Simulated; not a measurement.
# TiAu (P1): convergence with k mesh

Aim: find how far k mesh must go before the results for TiAu settle, at PBE. This setting moves, with any that are tied to it; all else stays.

Everything below comes from runs of the program. Logs are shortened: lines on timing, memory, paths and dates and some standing lists are left out, and cuts for length are marked.

### 1 The cell of the first run

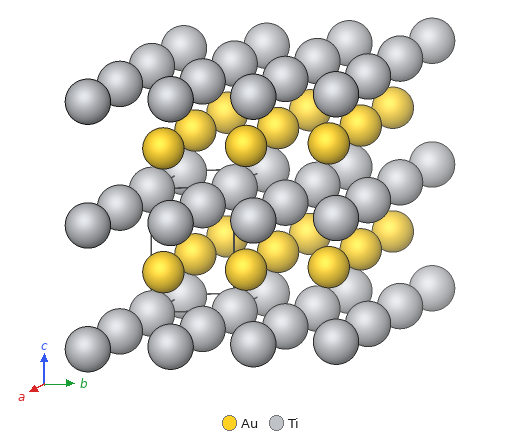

The structure, seen slightly off an axis (gold amber, titanium light grey).

The cell comes from a database or a generator and needn't be the stable form of this composition.

The cell isn't the ideal one: atoms moved at random, drawn with an rms of 0.05 Å.

### 2 With k mesh 3 × 3 × 2

Input file input.yaml:

```yaml
crystal:
  lattice:
    - [2.9864759274, 0.0, 0.0]
    - [-1.4932379637, 2.5863640209, 0.0]
    - [0.0, 0.0, 4.554018]
  atoms:
    - { symbol: Au, position: [0.320638, 0.657225, 0.503852] }
    - { symbol: Ti, position: [0.014523, 0.013419, -0.006051] }
hamiltonian:
  xc: pbe
  pseudopotentials: { kind: paw }
kpoints:
  mp_grid: { grid: [3, 3, 2] }
scf:
  occupations: { method: fermi_dirac, width: 0.1 }
output:
  forces: true
  stress: true
  eigenvalues: true
```

Potentials or basis: built-in PAW.

Started as:

```bash
$ dft run input.yaml --threads 2 --pin off --max-ram 5632MiB --backend cpu --events-out ev --progress --plain --runs-dir out
```

Run time: 0.7 s. Hardware: 2 threads of Intel Xeon at 2.70GHz, shared host; peak memory 0.31 GiB.

What came out:

| Item | Value |
| --- | --- |
| Free energy | -15649.5754 eV |
| Pressure | -3.0 GPa |
| Largest force | 0.288 eV/Å |
| Band gap on the k mesh | none (metal or under the smearing width) |

### 3 With k mesh 4 × 4 × 2

input.yaml: that of step 2 with these lines changed.

```diff
@@ -12,3 +12,3 @@
 kpoints:
-  mp_grid: { grid: [3, 3, 2] }
+  mp_grid: { grid: [4, 4, 2] }
 scf:
```

Potentials or basis: built-in PAW.

Started as:

```bash
$ dft run input.yaml --threads 2 --pin off --max-ram 5632MiB --backend cpu --events-out ev --progress --plain --runs-dir out
```

Run time: 0.88 s. Hardware: 2 threads of Intel Xeon at 2.70GHz, shared host; peak memory 0.32 GiB.

What came out:

| Quantity | Value |
| --- | --- |
| Free energy | -15649.2420 eV |
| Pressure | -0.7 GPa |
| Largest force | 0.305 eV/Å |
| Band gap on the k mesh | none (metal or under the smearing width) |

### 4 With k mesh 5 × 5 × 3

input.yaml: that of step 3 with these lines changed.

```diff
@@ -12,3 +12,3 @@
 kpoints:
-  mp_grid: { grid: [4, 4, 2] }
+  mp_grid: { grid: [5, 5, 3] }
 scf:
```

Started as:

```bash
$ dft run input.yaml --threads 2 --pin off --max-ram 5632MiB --backend cpu --events-out ev --progress --plain --runs-dir out
```

Wall time 1.4 s (2 threads of Intel Xeon at 2.70GHz, shared host); peak memory 0.34 GiB.

Results:

```
Free energy            : -15649.3491 eV
Pressure               : -1.0 GPa
Largest force          : 0.315 eV/Å
Band gap on the k mesh : none (metal or under the smearing width)
```

### 5 With k mesh 6 × 6 × 4

input.yaml: that of step 4 with these lines changed.

```diff
@@ -12,3 +12,3 @@
 kpoints:
-  mp_grid: { grid: [5, 5, 3] }
+  mp_grid: { grid: [6, 6, 4] }
 scf:
```

Started as:

```bash
$ dft run input.yaml --threads 2 --pin off --max-ram 5632MiB --backend cpu --events-out ev --progress --plain --runs-dir out
```

It took 2.6 s on 2 threads of Intel Xeon at 2.70GHz, shared host; peak memory 0.38 GiB.

Results:

| Item | Value |
| --- | --- |
| Free energy | -15649.3417 eV |
| Pressure | -0.8 GPa |
| Largest force | 0.290 eV/Å |
| Band gap on the k mesh | none (metal or under the smearing width) |

### 6 With k mesh 7 × 7 × 4

input.yaml: that of step 5 with these lines changed.

```diff
@@ -12,3 +12,3 @@
 kpoints:
-  mp_grid: { grid: [6, 6, 4] }
+  mp_grid: { grid: [7, 7, 4] }
 scf:
```

Potentials or basis: built-in PAW.

Started as:

```bash
$ dft run input.yaml --threads 2 --pin off --max-ram 5632MiB --backend cpu --events-out ev --progress --plain --runs-dir out
```

It took 3.2 s on 2 threads of Intel Xeon at 2.70GHz, shared host; peak memory 0.39 GiB.

The run converged. Its results:

| Property | Result |
| --- | --- |
| Free energy | -15649.3327 eV |
| Pressure | -0.6 GPa |
| Largest force | 0.294 eV/Å |
| Band gap on the k mesh | none (metal or under the smearing width) |

### 7 With k mesh 9 × 9 × 5

input.yaml: that of step 6 with these lines changed.

```diff
@@ -12,3 +12,3 @@
 kpoints:
-  mp_grid: { grid: [7, 7, 4] }
+  mp_grid: { grid: [9, 9, 5] }
 scf:
```

Started as:

```bash
$ dft run input.yaml --threads 2 --pin off --max-ram 5632MiB --backend cpu --events-out ev --progress --plain --runs-dir out
```

Wall time 4.7 s (2 threads of Intel Xeon at 2.70GHz, shared host); peak memory 0.46 GiB.

Results (log left out):

- Free energy: -15649.3405 eV
- Pressure: -0.7 GPa
- Largest force: 0.298 eV/Å
- Band gap on the k mesh: none (metal or under the smearing width)

### 8 With k mesh 12 × 12 × 7

input.yaml: that of step 7 with these lines changed.

```diff
@@ -12,3 +12,3 @@
 kpoints:
-  mp_grid: { grid: [9, 9, 5] }
+  mp_grid: { grid: [12, 12, 7] }
 scf:
```

Started as:

```bash
$ dft run input.yaml --threads 2 --pin off --max-ram 5632MiB --backend cpu --events-out ev --progress --plain --runs-dir out
```

Run time: 13 s. Hardware: 2 threads of Intel Xeon at 2.70GHz, shared host; peak memory 0.64 GiB.

The run converged. Its results:

```
Free energy            : -15649.3430 eV
Pressure               : -0.7 GPa
Largest force          : 0.301 eV/Å
Band gap on the k mesh : none (metal or under the smearing width)
```

### 9 With k mesh 14 × 14 × 8

input.yaml: that of step 8 with these lines changed.

```diff
@@ -12,3 +12,3 @@
 kpoints:
-  mp_grid: { grid: [12, 12, 7] }
+  mp_grid: { grid: [14, 14, 8] }
 scf:
```

Potentials or basis: built-in PAW.

Started as:

```bash
$ dft run input.yaml --threads 2 --pin off --max-ram 5632MiB --backend cpu --events-out ev --progress --plain --runs-dir out
```

Run time: 23 s. Hardware: 2 threads of Intel Xeon at 2.70GHz, shared host; peak memory 0.82 GiB.

The run converged. Its results:

```yaml
Free_energy: -15649.3427 eV
Pressure: -0.7 GPa
Largest_force: 0.299 eV/Å
Band_gap_on_the_k_mesh: none (metal or under the smearing width)
```

### 10 With k mesh 17 × 17 × 10

input.yaml: that of step 9 with these lines changed.

```diff
@@ -12,3 +12,3 @@
 kpoints:
-  mp_grid: { grid: [14, 14, 8] }
+  mp_grid: { grid: [17, 17, 10] }
 scf:
```

Potentials or basis: built-in PAW.

Started as:

```bash
$ dft run input.yaml --threads 2 --pin off --max-ram 5632MiB --backend cpu --events-out ev --progress --plain --runs-dir out
```

What it wrote:

```text
Warning: RAYON_NUM_THREADS=2 ignored (pool sized by the plan → 2); use --threads N
Engine: dft, x86_64-unknown-linux-gnu
Pseudopotentials: kind: paw
Pseudopotential: Au, paw, valence charge 19, recommended cutoff 420 eV (normal), Au.paw
Pseudopotential: Ti, paw, valence charge 12, recommended cutoff 420 eV (normal), Ti.paw
Functional definition: PBE
  parameter kappa = 0.804
  parameter beta = 0.06672455060314922
  exchange = pbe_x(kappa = kappa, mu = beta*pi^2/3)
  correlation = pbe_c(beta = beta)
Crystal: 2 atoms, lattice volume = 35.176 Å³
Basis set: ecut = 420 eV, 675 PW (Γ), exchange–correlation on 40×40×64 points (8 copies of the dense FFT grid, shifted against one another)
Bands: 20, of which v1, the nominal top of the filled ones, is band 16 counted from 1 (15 counted from 0)
Symmetry: 1 space group operations
Space group: P1 (ITA 1), of the structure as read, at distance tolerance 3.3e-5 Å
k-points: 1446 of 2890 (time reversal used)
Non-local potential: Au, projectors of the file, l = 0: 3, l = 1: 2, l = 2: 2, l = 3: 1
Non-local potential: Ti, projectors of the file, l = 0: 3, l = 1: 2, l = 2: 3, l = 3: 1
PAW form: soft (Blöchl's): semilocal exchange-correlation on the pseudo side does not see the compensation charge
PAW one-centre angular grid: Au, 590 points (default); XC on 64 Gauss nodes
PAW one-centre angular grid: Ti, 590 points (default); XC on 64 Gauss nodes
Initial density: superposition of atomic densities (neutral atoms: chi_scale 0, normalization atom), corrected by the library's trained network
Initial wavefunctions: pseudopotential atomic-orbital guess
Functional: x = pbe(κ = 0.804, μ = 0.2195149727645171), c = pbe(β = 0.06672455060314922)
SCF iter   1: F=—  HF=-15649.343688 eV  |F-HF|=—  |Δ(HF+E_count)|=         —  Δρ=6.36e-3  dr2=1.71e-2  ethr=1.77e-3  ⟨swp⟩=4.5  Hψ=107898  notcnv=0
preconditioner: auto → none  [metal: Δε(μ)=0.000 eV  Ē_g=5.932 eV  σ=0.100 eV  W_gap=0.00  n_scr=8 (ndim 8)  ℏωp=24.2 eV  f_vac=0.000  D(μ)=3.21/eV (n_scr^D=34)  sad-step TF]
SCF iter   2: F=—  HF=-15649.344104 eV  |F-HF|=—  |Δ(HF+E_count)|=   4.16e-4  Δρ=4.32e-3  dr2=1.20e-2  ethr=5.52e-5  ⟨swp⟩=1.0  Hψ=40488  notcnv=0
SCF iter   3: F=—  HF=-15649.342773 eV  |F-HF|=—  |Δ(HF+E_count)|=   1.33e-3  Δρ=6.21e-4  dr2=1.25e-4  ethr=3.86e-5  ⟨swp⟩=2.0  Hψ=34680  notcnv=0
SCF iter   4: F=—  HF=-15649.342760 eV  |F-HF|=—  |Δ(HF+E_count)|=   1.26e-5  Δρ=1.41e-4  dr2=6.52e-6  ethr=4.02e-7  ⟨swp⟩=2.0  Hψ=40205  notcnv=0
SCF iter   5: F=—  HF=-15649.342754 eV  |F-HF|=—  |Δ(HF+E_count)|=   6.20e-6  Δρ=9.11e-5  dr2=9.84e-6  ethr=2.10e-8  ⟨swp⟩=2.5  Hψ=49578  notcnv=0
SCF iter   6: F=-15649.342752 eV  HF=-15649.342752 eV  |F-HF|=5.19e-8  |Δ(HF+E_count)|=   2.48e-6  Δρ=1.70e-5  dr2=7.85e-8  ethr=3.23e-10  ⟨swp⟩=3.2  Hψ=121169  notcnv=0
SCF 1 converged in 6 iterations: F = -15649.342752 eV  dr2 = 7.85e-8
SCF converged after 6 iterations
Free energy (F): -15649.342752 eV
Harris-Foulkes:  -15649.342752 eV  (|F-HF|=5.19e-8)
Internal energy: -15649.242945 eV  (E = F + TS)
E sigma→0 (E₀):  -15649.292848 eV
Entropy (-TS):   -0.099807 eV (-49.903 meV/atom)
Fermi energy:    16.755449 eV
--- Per-component energies (eV) ---
  E_band       = -409.061551
  E_kinetic    = 875.696048
  E_local      = -2771.005854  (includes V_loc(G=0)·N_el)
  E_nonlocal   = 80.181688
  E_hartree    = 1167.246099
  E_xc         = -325.915386
  E_vxc        = -397.771738  (∫ρ·V_xc dr)
  E_paw        = -10752.948063  (= ΣΔE_a)
  E_vpaw       = -530.666665  (= ΣTr[D̂ρ^β])
  E_aug_tail   = 0.001530  (compensation charges beyond the density's cutoff)
  E_ewald      = -3922.499006
  E_smearing   = -0.099807  (= −TS)
  E_closure    = 0.000000  (closes the sum)
  Σ components = -15649.342752   (vs F -15649.342752, Δ=0.00e0)
--- Forces (eV/Å), atoms counted from 1 ---
  atom   1  Au     0.08983671     0.12793544    -0.25557574
  atom   2  Ti    -0.08986872    -0.12800529     0.25532019
  max |Σ_I F_I| component: 2.56e-4 eV/Å
--- Stress (GPa, compression-positive) ---
       -1.450165      -0.678385      -0.090815
       -0.678385       0.178588      -0.135691
       -0.090814      -0.135690      -0.852221
  P = ⅓ Tr σ = -0.7079 GPa (-7.079 kbar)
--- Band table (eV; the first three rows and the last of 1446) ---
  k-point 0: bands = ["-89.2518", "-40.7420", "-40.5845", "-40.5698", "-40.2683", "-16.6305", "-16.2567", "-16.2566", "8.1500", "10.6669", "12.0341", "12.0427", "12.9415", "13.0404", "15.8097", "16.8644", "17.5577", "17.5780", "18.8885", "18.9906"]
  k-point 1: bands = ["-89.2518", "-40.7438", "-40.5845", "-40.5698", "-40.2664", "-16.6317", "-16.2567", "-16.2566", "8.2189", "10.7021", "12.0278", "12.0372", "12.9435", "13.0338", "15.4853", "16.8358", "17.5806", "17.5927", "18.8990", "18.9869"]
  k-point 2: bands = ["-89.2518", "-40.7484", "-40.5844", "-40.5698", "-40.2615", "-16.6348", "-16.2568", "-16.2566", "8.4097", "10.8147", "12.0117", "12.0237", "12.9471", "13.0158", "14.6892", "16.7754", "17.6365", "17.6450", "18.9223", "18.9711"]
  k-point 1445: bands = ["-89.2474", "-40.7295", "-40.6785", "-40.6137", "-40.2073", "-16.6336", "-16.5775", "-16.3537", "10.2663", "11.0395", "11.6780", "12.3982", "13.6130", "14.6497", "16.0449", "16.5278", "17.6722", "18.8364", "19.7498", "21.0487"]
```

Run time: 31 s. Hardware: 2 threads of Intel Xeon at 2.70GHz, shared host; peak memory 1.2 GiB.

Results:

```yaml
Free_energy: -15649.3428 eV
Pressure: -0.7 GPa
Largest_force: 0.300 eV/Å
Band_gap_on_the_k_mesh: none (metal or under the smearing width)
```

### 11 Summary

```tsv
k mesh	energy less the tightest run, at zero smearing (meV/atom)	pressure (GPa)	largest force (eV/Å)	SCF cycles	CPU time (s)	peak memory (GiB)
3 × 3 × 2	-115.60	-3.02	0.288	7	1.1	0.31
4 × 4 × 2	47.65	-0.69	0.305	7	1.5	0.32
5 × 5 × 3	-4.78	-0.98	0.315	7	2.5	0.34
6 × 6 × 4	0.00	-0.79	0.290	7	4.6	0.38
7 × 7 × 4	5.76	-0.58	0.294	7	5.9	0.39
9 × 9 × 5	1.07	-0.66	0.298	6	8.9	0.46
12 × 12 × 7	-0.21	-0.71	0.301	6	25	0.64
14 × 14 × 8	0.11	-0.70	0.299	6	44	0.82
17 × 17 × 10	0.00	-0.71	0.300	6	61	1.2
```

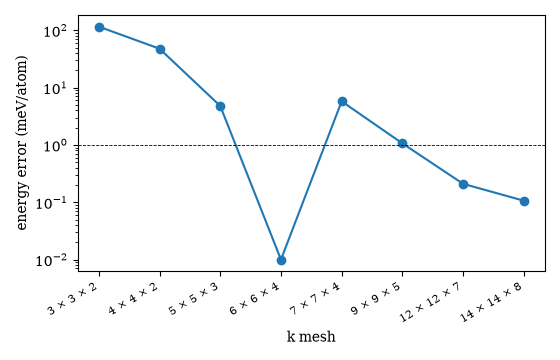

Size of the energy error against the tightest run, which is left out; errors under 0.01 meV/atom are drawn at 0.01, and the dashed line marks 1 meV/atom.

Against the tightest run, the energy stays within 1 meV/atom from 12 × 12 × 7 on; the pressure stays within 0.1 GPa from 9 × 9 × 5 on; the largest force stays within 0.005 eV/Å from 9 × 9 × 5 on. Meshes of other sizes hit other points, so gaps and Fermi surfaces needn't settle smoothly. The tightest run that finished is the yardstick and may itself not be fully converged.
